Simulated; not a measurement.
## Electronic structure of Al$_{12}$Cu$_{6}$H (cell with a defect) in real space

Input file:

```
crystal:
  lattice:
    - [4.0892560504, 0.0, 5.7824626538]
    - [-4.0892560504, 0.0, 5.7824626538]
    - [2.0446280252, -6.1338840756, 2.8912313269]
  atoms:
    - { symbol: Al, position: [0.2916666667, 0.125, 0.6666666667] }
    - { symbol: Al, position: [0.4583333333, 0.625, 0.3333333333] }
    - { symbol: Al, position: [0.625, 0.125, 1.0] }
    - { symbol: Al, position: [0.9583333333, 0.125, 0.3333333333] }
    - { symbol: Al, position: [0.7916666667, 0.625, 0.6666666667] }
    - { symbol: Al, position: [0.125, 0.625, 0.0] }
    - { symbol: Al, position: [0.375, 0.875, 0.0] }
    - { symbol: Al, position: [0.5416666667, 0.375, 0.6666666667] }
    - { symbol: Al, position: [0.7083333333, 0.875, 0.3333333333] }
    - { symbol: Al, position: [0.0416666667, 0.875, 0.6666666667] }
    - { symbol: Al, position: [0.875, 0.375, 0.0] }
    - { symbol: Al, position: [0.2083333333, 0.375, 0.3333333333] }
    - { symbol: Cu, position: [0.4166666667, 0.75, 0.6666666667] }
    - { symbol: Cu, position: [0.5833333333, 0.25, 0.3333333333] }
    - { symbol: Cu, position: [0.75, 0.75, 0.0] }
    - { symbol: Cu, position: [0.0833333333, 0.75, 0.3333333333] }
    - { symbol: Cu, position: [0.9166666667, 0.25, 0.6666666667] }
    - { symbol: Cu, position: [0.25, 0.25, 1.0] }
    - { symbol: H, position: [0.0, 0.0, 0.0] }
basis:
  ecutwfc: 420
  xc_grid: 2
kpoints:
  mp_grid: { grid: [7, 6, 7], shift: [0.0, 0.5, 0.0] }
hamiltonian:
  xc: pbe
scf:
  occupations: { method: gaussian, width: 0.1 }
output:
  forces: true
  stress: false
  eigenvalues: true
  write_density: true
  write_potential: true
  elf: true
  volumetric_format: npy
relax:
  adjacent_minimum: "off"
  f_tol: 0.025
  max_steps: 45
```

Launched as:

```sh
dft run input.yaml --threads 4 --pin off --max-ram 10240MiB --backend cpu --events-out ev --progress --plain --runs-dir out
```

The fields are those of the run's last geometry, not of the input's.

Computed without spin polarisation.

Level of theory: DFT PBE, scalar-relativistic, plane waves, PAW.

Core electrons are frozen (PAW), and the valence fields are smoothed inside the atomic spheres.

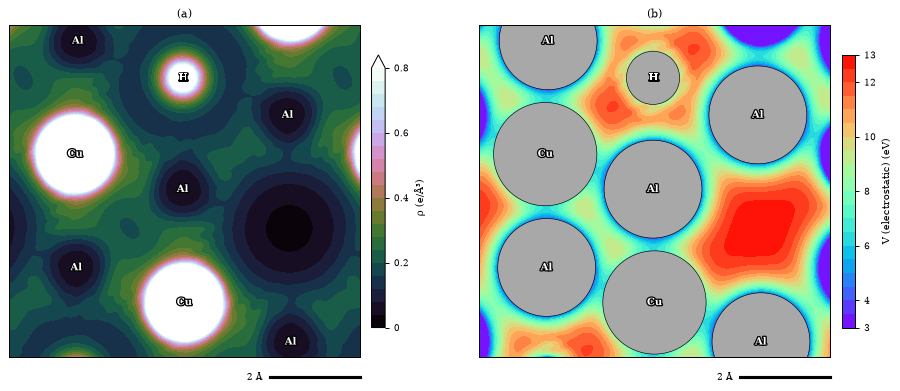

Figure 1. (a) valence electron density; (b) electrostatic potential energy of an electron on the (001) plane of the calculation cell. Grey discs cover the atomic cores in the potential map.

**Interpret the plot.**

- Atoms in the plane: Al, Cu and H.
- Al–H (2.47 Å): ρ is about 0.15 e/Å³ halfway.
- Al–Cu (2.52 Å): the density is about 0.31 e/Å³ at the midpoint.
- Between the atoms the lowest density in this plane is 0.03 e/Å³.
- Outside the cores the potential energy rises away from the atoms and is highest about 2.5 Å from the nearest atoms; its zero is arbitrary.

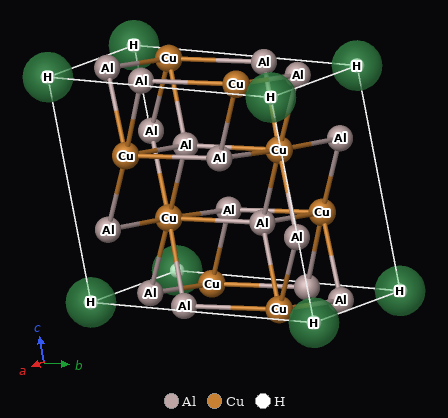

Figure 2. Isosurface of the ELF at 0.75 (green), seen slightly off an axis. Core shells and regions of very low density are left out. Sticks mark near contacts.

**Describe the localisation domains.**

The surface consists of one region around a hydrogen nucleus, counted in one cell of 19 atoms. Regions shared between cells count once.


Al–H (2.47 Å): the ELF climbs to about 1 towards the hydrogen. Al–Cu (2.49 Å): the ELF peaks at about 0.70 between the atoms.

**Metal or insulator at this level of theory?**

It has no gap at the Fermi level in this calculation.

The PBE relaxation behind this (19 atoms in its input) took 1.9 min of wall time on 4 threads of Intel Xeon Platinum 8375C (Ice Lake), with a peak memory of 2 GiB. The host was shared, so the time is rough. The program was a development build.
